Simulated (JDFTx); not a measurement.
**Run report: W, geometry relaxation (part 1 of 2)**

- system: W (Fm-3m, 1 atom in the cell)
- method: Kohn-Sham DFT of a periodic cell, SCAN, SG15-PBE-1.2, no spin polarisation (JDFTx 1.7.0 (patched build))

The structure derives from an entry of the Crystallography Open Database.

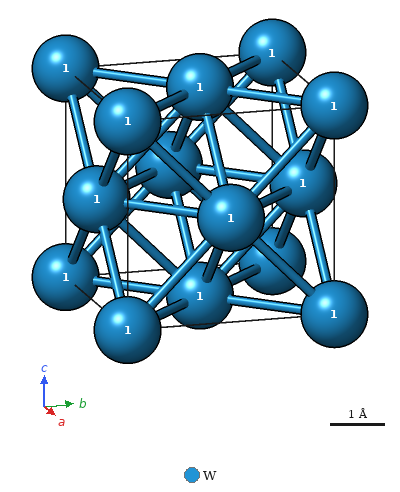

Fig. 1: The starting structure (ball-and-stick view of the cell 4 times as large as that of the calculation, set on its symmetry axes, seen slightly off an axis; atoms are numbered from 1 in the order of the input). An atom can appear more than once, as a periodic image. Near neighbours in the periodic cell (some may lie outside the picture): W has 12 W at 2.87 Å.

Results in brief:

| quantity | value |
| --- | --- |
| outcome | converged |
| space group (tolerance 0.01 Å) | Fm-3m (225) |
| electrons treated | 28 |
| free energy | −7384.6568 eV |
| Fermi energy | 35.264 eV |
| gap on the k-point mesh | none (metallic) |
| pressure | 0.00 GPa |
| final volume | 15.51 Å³ |
| largest force (length of the vector) at the end | under 0.001 eV/Å |
| final cell | a = 2.799 Å, b = 2.799 Å, c = 2.799 Å, α = 60.00°, β = 60.00°, γ = 60.00° |
| hardware | 1 thread of AMD EPYC (Zen 5), 32 GiB of memory available, shared host |

Remarks:

Settings chosen away from the usual ones: functional set to SCAN. The settings depart from the standard set-up of this series, which can bear on the numbers. Points of doubt noted for this run: coarse mesh; metagga forces on grid. Spin–orbit coupling is left out, which matters for W.

The input:
```
include W.lattice
coords-type Lattice
include W.ionpos

ion-species pseudo/W.upf
elec-cutoff 40
elec-ex-corr mgga-x-scan mgga-c-scan
kpoint-folding 4 4 4
elec-smearing Fermi 0.0018374661
elec-n-bands 21
electronic-SCF nIterations 100 energyDiffThreshold 1e-09
electronic-minimize nIterations 30 energyDiffThreshold 1e-7
forces-output-coords Cartesian
lattice-minimize nIterations 40 energyDiffThreshold 1e-6

dump-name run.$VAR
dump End Ecomponents EigStats BandEigs Kpoints Forces Stress
```

File W.lattice:
```
lattice \
    0.0000000000     3.8361440330     3.8361440330 \
    3.8361440330     0.0000000000     3.8361440330 \
    3.8361440330     3.8361440330     0.0000000000
```

File W.ionpos:
```
ion W      0.0000000000     0.0000000000     0.0000000000 1
```

Command:
```bash
jdftx -c 1 -i W.in -o W.out
```

Log:
```
*************** JDFTx 1.7.0 (patched build) ***************

Input parsed successfully to the following command list (including defaults):
[... the input with its defaults ...]

---------- Setting up symmetries ----------

Found 48 point-group symmetries of the bravais lattice
Found 48 space-group symmetries with basis
Applied RMS atom displacement 0 bohrs to make symmetries exact.

---------- Initializing the Grid ----------
R =
[            0      3.83614      3.83614  ]
[      3.83614            0      3.83614  ]
[      3.83614      3.83614            0  ]
unit cell volume = 112.905
G =
[  -0.818945   0.818945   0.818945  ]
[   0.818945  -0.818945   0.818945  ]
[   0.818945   0.818945  -0.818945  ]
Minimum fftbox size, Smin = [  32  32  32  ]
Chosen fftbox size, S = [  32  32  32  ]

---------- Exchange Correlation functional ----------
Initialized LibXC exchange functional 'SCAN exchange of Sun, Ruzsinszky, and Perdew'
Initialized LibXC correlation functional 'SCAN correlation of Sun, Ruzsinszky, and Perdew'

---------- Setting up pseudopotentials ----------
Width of ionic core gaussian charges (only for fluid interactions / plotting) set to 0

Reading pseudopotential file 'pseudo/W.upf':
  'W' pseudopotential, 'PBE' functional
  Generated using ONCVPSP code by D. R. Hamann
  28 valence electrons, 0 orbitals, 8 projectors, 602 radial grid points, with lMax = 3
  Core radius for overlap checks: 2.72 bohrs.

Initialized 1 species with 1 total atoms.

Folded 1 k-points by 4x4x4 to 64 k-points.

---------- Setting up k-points, bands, fillings ----------
Reduced to 8 k-points under symmetry.
Computing the number of bands and number of electrons
Calculating initial fillings.
nElectrons:  28.000000   nBands: 21   nStates: 8

----- Setting up reduced wavefunction bases (one per k-point) -----
average nbasis = 1368.047 , ideal nbasis = 1364.265

---------- Setting up ewald sum ----------
Optimum gaussian width for ewald sums = 1.955677 bohr.
Real space sum over 2197 unit cells with max indices [  6  6  6  ]
Reciprocal space sum over 2197 terms with max indices [  6  6  6  ]

---------- Allocating electronic variables ----------
Initializing wave functions:  (No orbitals for LCAO)  bandwidth-limited random numbers

--------- Lattice Minimization ---------

Setting the auxilliary hamiltonian equal to the subspace hamiltonian.

-------- Electronic minimization -----------
Will mix electronic and kinetic density at each iteration.
	FillingsUpdate:  mu: +2.798636777  nElectrons: 28.000000
	FillingsUpdate:  mu: -1.854840272  nElectrons: 28.000000
SCF: Cycle:  0   F: -253.298947234557858   dF: -5.795e+01   |Residual|: 2.070e+01   |deigs|: 3.653e+00
	FillingsUpdate:  mu: -0.433302532  nElectrons: 28.000000
SCF: Cycle:  1   F: -261.778265897980248   dF: -8.479e+00   |Residual|: 1.974e+01   |deigs|: 1.268e+00
	FillingsUpdate:  mu: +1.298415092  nElectrons: 28.000000
SCF: Cycle:  2   F: -270.608541426773570   dF: -8.830e+00   |Residual|: 5.208e+00   |deigs|: 2.051e+00
	FillingsUpdate:  mu: +1.270846896  nElectrons: 28.000000
SCF: Cycle:  3   F: -270.931507185894361   dF: -3.230e-01   |Residual|: 3.723e+00   |deigs|: 7.890e-02
	FillingsUpdate:  mu: +1.180405934  nElectrons: 28.000000
SCF: Cycle:  4   F: -271.367171143300595   dF: -4.357e-01   |Residual|: 8.516e-01   |deigs|: 2.173e-01
	FillingsUpdate:  mu: +1.175885357  nElectrons: 28.000000
SCF: Cycle:  5   F: -271.361634048864630   dF: +5.537e-03   |Residual|: 8.674e-01   |deigs|: 7.227e-03
	FillingsUpdate:  mu: +1.207777876  nElectrons: 28.000000
SCF: Cycle:  6   F: -271.369469471483910   dF: -7.835e-03   |Residual|: 5.890e-01   |deigs|: 6.754e-02
	FillingsUpdate:  mu: +1.195264862  nElectrons: 28.000000
SCF: Cycle:  7   F: -271.377822777981578   dF: -8.353e-03   |Residual|: 4.772e-02   |deigs|: 2.674e-02
	FillingsUpdate:  mu: +1.193588641  nElectrons: 28.000000
SCF: Cycle:  8   F: -271.377885948356379   dF: -6.317e-05   |Residual|: 4.589e-02   |deigs|: 4.037e-03
	FillingsUpdate:  mu: +1.193725680  nElectrons: 28.000000
SCF: Cycle:  9   F: -271.377911176282169   dF: -2.523e-05   |Residual|: 2.659e-02   |deigs|: 5.262e-04
	FillingsUpdate:  mu: +1.194249185  nElectrons: 28.000000
SCF: Cycle: 10   F: -271.377925444587333   dF: -1.427e-05   |Residual|: 1.441e-03   |deigs|: 1.126e-03
	FillingsUpdate:  mu: +1.194221746  nElectrons: 28.000000
SCF: Cycle: 11   F: -271.377926041303908   dF: -5.967e-07   |Residual|: 7.638e-04   |deigs|: 3.953e-05
	FillingsUpdate:  mu: +1.194206073  nElectrons: 28.000000
SCF: Cycle: 12   F: -271.377926090380186   dF: -4.908e-08   |Residual|: 3.141e-04   |deigs|: 4.220e-05
	FillingsUpdate:  mu: +1.194204759  nElectrons: 28.000000
SCF: Cycle: 13   F: -271.377926116936919   dF: -2.656e-08   |Residual|: 1.615e-04   |deigs|: 1.618e-05
	FillingsUpdate:  mu: +1.194210751  nElectrons: 28.000000
SCF: Cycle: 14   F: -271.377926119319000   dF: -2.382e-09   |Residual|: 8.156e-05   |deigs|: 1.147e-05
	FillingsUpdate:  mu: +1.194209210  nElectrons: 28.000000
SCF: Cycle: 15   F: -271.377926119684503   dF: -3.655e-10   |Residual|: 2.316e-05   |deigs|: 4.659e-06
	FillingsUpdate:  mu: +1.194209364  nElectrons: 28.000000
SCF: Cycle: 16   F: -271.377926119726510   dF: -4.201e-11   |Residual|: 6.239e-06   |deigs|: 2.204e-06
SCF: Converged (|Delta E|<1.000000e-09 for 2 iters).

Setting wave functions to eigenvectors of Hamiltonian
# Lattice vectors:
R =
[            0      3.83614      3.83614  ]
[      3.83614            0      3.83614  ]
[      3.83614      3.83614            0  ]
unit cell volume = 112.905

# Strain tensor in Cartesian coordinates:
[            0            0            0  ]
[            0            0            0  ]
[            0            0            0  ]

# Stress tensor in Cartesian coordinates [Eh/a0^3]:
[  0.000725969            0            0  ]
[            0  0.000725969            0  ]
[            0            0  0.000725969  ]

# Ionic positions in lattice coordinates:
ion W   0.000000000000000   0.000000000000000   0.000000000000000 1

# Forces in Cartesian coordinates:
force W  -0.000000000000000   0.000000000000000  -0.000000000000000 1

# Energy components:
   Eewald =     -234.2542299757049307
       EH =       49.5602981182994995
     Eloc =     -119.1450050019784044
      Enl =      -47.8530790214938264
      Exc =      -20.6733062819038267
       KE =      100.9879990000674042
-------------------------------------
     Etot =     -271.3773231627140490
       TS =        0.0006029570124833
-------------------------------------
        F =     -271.3779261197265100

LatticeMinimize: Iter:   0  F: -271.377926119726510  |grad|_K:  2.937e-02

-------- Electronic minimization -----------
Will mix electronic and kinetic density at each iteration.
	FillingsUpdate:  mu: +1.194209364  nElectrons: 28.000000
	FillingsUpdate:  mu: +1.215778936  nElectrons: 28.000000
SCF: Cycle:  0   F: -271.374595133533262   dF: -2.111e-03   |Residual|: 4.890e-01   |deigs|: 3.154e-04
	FillingsUpdate:  mu: +1.208325723  nElectrons: 28.000000
SCF: Cycle:  1   F: -271.378383939737319   dF: -3.789e-03   |Residual|: 1.469e-01   |deigs|: 1.542e-02
	FillingsUpdate:  mu: +1.207244326  nElectrons: 28.000000
SCF: Cycle:  2   F: -271.378662195043376   dF: -2.783e-04   |Residual|: 1.400e-02   |deigs|: 4.035e-03
	FillingsUpdate:  mu: +1.208081915  nElectrons: 28.000000
SCF: Cycle:  3   F: -271.378732204202947   dF: -7.001e-05   |Residual|: 8.126e-03   |deigs|: 1.087e-03
	FillingsUpdate:  mu: +1.207958241  nElectrons: 28.000000
SCF: Cycle:  4   F: -271.378734837131674   dF: -2.633e-06   |Residual|: 2.330e-03   |deigs|: 3.676e-04
	FillingsUpdate:  mu: +1.207959710  nElectrons: 28.000000
SCF: Cycle:  5   F: -271.378735050268006   dF: -2.131e-07   |Residual|: 3.792e-04   |deigs|: 4.721e-05
	FillingsUpdate:  mu: +1.207967623  nElectrons: 28.000000
SCF: Cycle:  6   F: -271.378735078235763   dF: -2.797e-08   |Residual|: 3.323e-04   |deigs|: 1.186e-05
	FillingsUpdate:  mu: +1.207963998  nElectrons: 28.000000
SCF: Cycle:  7   F: -271.378735081603338   dF: -3.368e-09   |Residual|: 3.542e-05   |deigs|: 1.327e-05
	FillingsUpdate:  mu: +1.207964580  nElectrons: 28.000000
SCF: Cycle:  8   F: -271.378735081901766   dF: -2.984e-10   |Residual|: 5.865e-05   |deigs|: 6.418e-06
	FillingsUpdate:  mu: +1.207965067  nElectrons: 28.000000
SCF: Cycle:  9   F: -271.378735082009428   dF: -1.077e-10   |Residual|: 9.275e-06   |deigs|: 7.997e-06
SCF: Converged (|Delta E|<1.000000e-09 for 2 iters).

Setting wave functions to eigenvectors of Hamiltonian
# Lattice vectors:
R =
[            0      3.82268      3.82268  ]
[      3.82268            0      3.82268  ]
[      3.82268      3.82268            0  ]
unit cell volume = 111.721

# Strain tensor in Cartesian coordinates:
[  -0.00350878            0            0  ]
[            0  -0.00350878            0  ]
[            0            0  -0.00350878  ]

# Stress tensor in Cartesian coordinates [Eh/a0^3]:
[  0.000639387            0            0  ]
[            0  0.000639387            0  ]
[            0            0  0.000639387  ]

# Ionic positions in lattice coordinates:
ion W   0.000000000000000   0.000000000000000   0.000000000000000 1

# Forces in Cartesian coordinates:
force W  -0.000000000000000   0.000000000000000  -0.000000000000000 1

# Energy components:
   Eewald =     -235.0790709498483011
       EH =       49.1375741770954448
     Eloc =     -117.9085840631713609
      Enl =      -47.8462951235902523
      Exc =      -20.6816265375029715
       KE =      100.9998627130670741
-------------------------------------
     Etot =     -271.3781397839503597
       TS =        0.0005952980590509
-------------------------------------
        F =     -271.3787350820094275

LatticeMinimize: Iter:   1  F: -271.378735082009428  |grad|_K:  2.560e-02  alpha:  1.000e+00  linmin: -1.000e+00

-------- Electronic minimization -----------
Will mix electronic and kinetic density at each iteration.
	FillingsUpdate:  mu: +1.207965067  nElectrons: 28.000000
	FillingsUpdate:  mu: +1.345557505  nElectrons: 28.000000
SCF: Cycle:  0   F: -271.205848224854492   dF: -1.006e-01   |Residual|: 3.262e+00   |deigs|: 1.373e-02
	FillingsUpdate:  mu: +1.310752071  nElectrons: 28.000000
SCF: Cycle:  1   F: -271.370948678424782   dF: -1.651e-01   |Residual|: 1.022e+00   |deigs|: 9.502e-02
	FillingsUpdate:  mu: +1.299067231  nElectrons: 28.000000
SCF: Cycle:  2   F: -271.379912310451118   dF: -8.964e-03   |Residual|: 7.274e-02   |deigs|: 2.909e-02
	FillingsUpdate:  mu: +1.301220865  nElectrons: 28.000000
SCF: Cycle:  3   F: -271.380790840578811   dF: -8.785e-04   |Residual|: 6.615e-02   |deigs|: 8.166e-03
	FillingsUpdate:  mu: +1.301986849  nElectrons: 28.000000
SCF: Cycle:  4   F: -271.381108087656173   dF: -3.172e-04   |Residual|: 2.031e-02   |deigs|: 2.443e-03
	FillingsUpdate:  mu: +1.301552543  nElectrons: 28.000000
SCF: Cycle:  5   F: -271.381120030037266   dF: -1.194e-05   |Residual|: 1.249e-02   |deigs|: 6.311e-04
	FillingsUpdate:  mu: +1.301645674  nElectrons: 28.000000
SCF: Cycle:  6   F: -271.381121770617369   dF: -1.741e-06   |Residual|: 2.465e-03   |deigs|: 3.697e-04
	FillingsUpdate:  mu: +1.301549644  nElectrons: 28.000000
SCF: Cycle:  7   F: -271.381122267668957   dF: -4.971e-07   |Residual|: 1.019e-03   |deigs|: 1.542e-04
	FillingsUpdate:  mu: +1.301546891  nElectrons: 28.000000
SCF: Cycle:  8   F: -271.381122311636489   dF: -4.397e-08   |Residual|: 2.130e-04   |deigs|: 3.148e-05
	FillingsUpdate:  mu: +1.301553649  nElectrons: 28.000000
SCF: Cycle:  9   F: -271.381122317146378   dF: -5.510e-09   |Residual|: 1.979e-04   |deigs|: 7.172e-06
	FillingsUpdate:  mu: +1.301557387  nElectrons: 28.000000
SCF: Cycle: 10   F: -271.381122317772679   dF: -6.263e-10   |Residual|: 1.187e-05   |deigs|: 8.247e-06
	FillingsUpdate:  mu: +1.301557199  nElectrons: 28.000000
SCF: Cycle: 11   F: -271.381122317815027   dF: -4.235e-11   |Residual|: 1.818e-05   |deigs|: 5.309e-07
SCF: Converged (|Delta E|<1.000000e-09 for 2 iters).

Setting wave functions to eigenvectors of Hamiltonian
# Lattice vectors:
R =
[            0      3.73545      3.73545  ]
[      3.73545            0      3.73545  ]
[      3.73545      3.73545            0  ]
unit cell volume = 104.245

# Strain tensor in Cartesian coordinates:
[   -0.0262499            0            0  ]
[            0   -0.0262499            0  ]
[            0            0   -0.0262499  ]

# Stress tensor in Cartesian coordinates [Eh/a0^3]:
[ -4.66942e-05            0            0  ]
[            0 -4.66942e-05            0  ]
[            0            0 -4.66942e-05  ]

# Ionic positions in lattice coordinates:
ion W   0.000000000000000   0.000000000000000   0.000000000000000 1

# Forces in Cartesian coordinates:
force W  -0.000000000000000   0.000000000000000  -0.000000000000000 1
```
